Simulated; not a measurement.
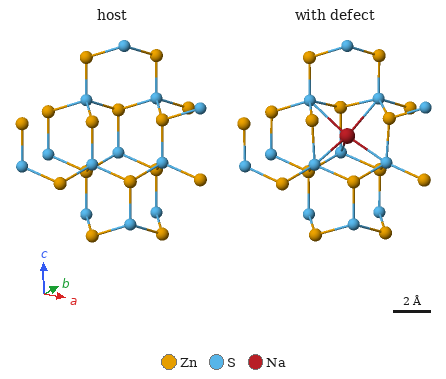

Left: perfect ZnS. Right: the same region with one point defect, after relaxing the atoms in a supercell of 42 sites. Style: ball-and-stick. Shown: the atoms within 6.0 Å of one point, in a slice 5.0 Å thick across the line of sight, slightly off an axis.

These are results of DFT PBE, scalar-relativistic, plane waves, PAW, not measurements. Settings: plane-wave cutoff 420 eV; k-point mesh 2 × 2 × 2; occupations gaussian; smearing width 0.01 eV; collinear spin. The cell is small and the k-mesh coarse, so the numbers are rough. The axes drawn are those of the host's conventional cell.

**What kind of defect was made?**

An extra sodium atom is put between the host's atoms (an interstitial).

The charge state of the cell is 0.

**What does the relaxation do around it?**

The Na atom starts with 4 S at 2.49 to 2.93 Å, 4 Zn at 2.49 to 2.93 Å around its place and ends with 6 S at 2.63 to 2.84 Å, 6 Zn at 2.70 to 3.10 Å. Of the host's atoms, a zinc atom moves furthest from its site, by 0.25 Å. The Na atom itself moves about 0.16 Å from where it was put, the exact value depending on how a shift of the host is counted. The cell ends without a net magnetic moment. Relaxing the atoms from the host's sites lowers the energy by 0.63 eV. At a tolerance of 0.02 Å the relaxed supercell has space group R3.

Wall times, where recorded: PBE single point (42 atoms), 11 s; PBE relaxation (43 atoms), 3.7 min. They ran on 4 threads of Intel Xeon 6975P-C (Granite Rapids). Launch command: `dft run input.yaml --threads 4 --pin off --max-ram 6144MiB --backend cpu --events-out ev --progress --plain --runs-dir out`. The times give a sense of scale, and aren't a controlled comparison. The machines were shared, and the program was a development build.
